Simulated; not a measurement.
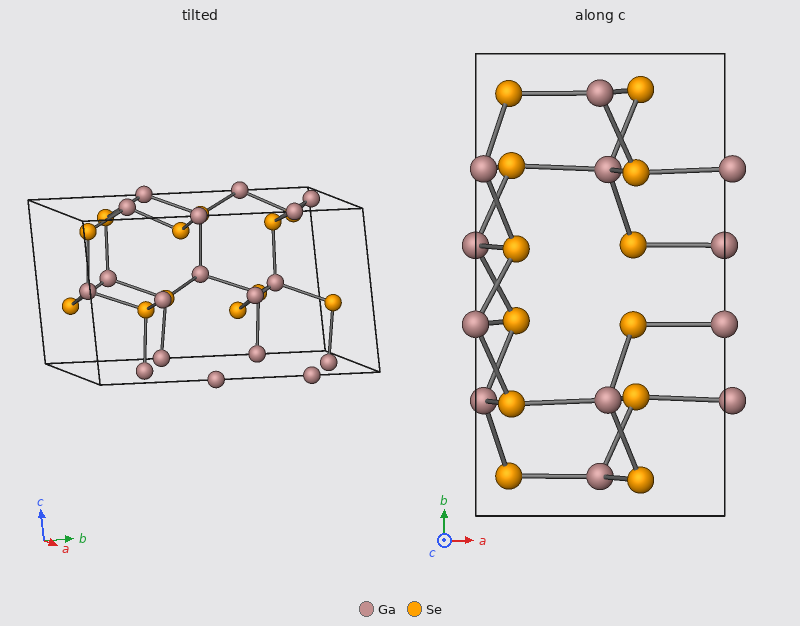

An orthographic ball-and-stick view of the structure, slightly off an axis and along the c axis. The conventional unit cell is outlined; an atom on or near a face, edge or corner is repeated at each equivalent position.

Ga₂Se₃, space group Cc (No. 9), a = 6.806 Å, b = 11.982 Å, c = 6.768 Å, α = 90.00°, β = 108.61°, γ = 90.00°. Origin of the cell: a structure as deposited in the Crystallography Open Database. Earlier steps of the study may have refined or changed the cell and positions. The program was used for an electronic-structure calculation on it.

This one geometry was computed with an electronic-structure code (DFT, plane waves, PAW) at three levels of theory: PBE, r2SCAN and LDA.

> Which level gives the highest pressure at this volume, and what does that say about its equilibrium volume?

Highest: PBE (0.0 GPa), which points to the largest equilibrium volume. Lowest, with the smallest volume: LDA (-4.3 GPa). Levels within 0.5 GPa of each other can't be told apart.

> How does the band gap change with the level of theory?

LDA: a gap of 0.84 eV, direct; PBE: a gap of 1.04 eV, direct; r2SCAN: a gap of 1.46 eV, direct.

> Collect the results in a table.

| level | cutoff (eV) | k-mesh of the run's cell | gap (eV) | pressure (GPa) |
| --- | --- | --- | --- | --- |
| PBE | 420 | 6×6×4 | 1.04 | 0.0 |
| r2SCAN | 500 | 6×6×4 | 1.46 | -2.2 |
| LDA | 420 | 6×6×4 | 0.84 | -4.3 |

Gaps are taken on the k-mesh or band path of each run.

Wall-clock times with 10 atoms in the input: PBE single point, 5 min on 2 threads of Intel Xeon Platinum 8488C (Sapphire Rapids); LDA single point, 10 min on 2 threads of Intel Xeon at 2.5 GHz (Skylake/Cascade Lake); r2SCAN single point, 15 min on 2 threads of Intel Xeon at 2.5 GHz (Skylake/Cascade Lake). Each time covers all that its run computed. The hosts were shared, and the program was a development build.
